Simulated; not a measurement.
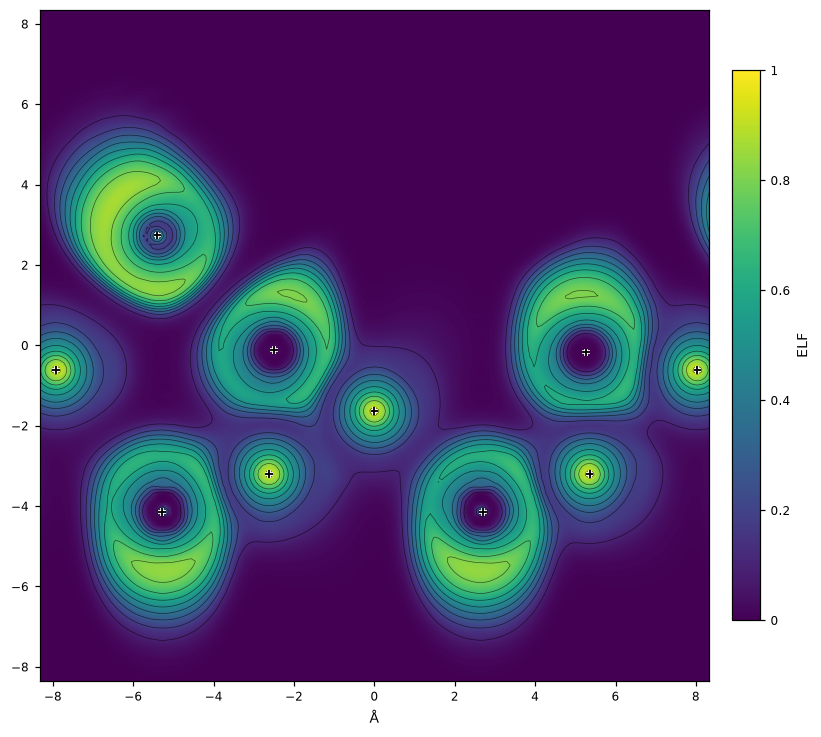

The ELF on a plane through atoms (crosses mark nuclei in the plane).

All numbers below come from an electronic-structure code, DFT PBE+D3(BJ), scalar-relativistic, plane waves, PAW.

Candidates:
A. CdTe (slab), a = 9.22 Å, b = 9.22 Å, c = 20.70 Å, α = 90.00°, β = 90.00°, γ = 120.00°. 
B. Cd8Te8H3CI (slab), a = 9.22 Å, b = 9.22 Å, c = 25.20 Å, α = 90.00°, β = 90.00°, γ = 120.00°. 
C. Te2W, a = 3.51 Å, b = 3.51 Å, c = 17.35 Å, α = 90.00°, β = 90.00°, γ = 120.00°. Space group P-6m2; a structure from a database of computed crystals, not necessarily the ambient phase.

Which system is this?

Answer. Candidate B: Cd8Te8H3CI on the (110) plane of the calculation cell, a cut from vacuum to vacuum, which holds Te, Cd and I. Cd–Te (2.82 Å): the ELF peaks at about 0.65 in the valence shell of Te, 1.2 Å from its nucleus, and is about 0.50 at the midpoint.

Run times: 3 timed runs behind this (inputs of 3 to 21 atoms) took 42 s to 28 min of wall time each, on 1 to 4 threads of various Arm Neoverse and Intel Xeon processors. The hosts were shared, so the times are rough. The program was a development build.
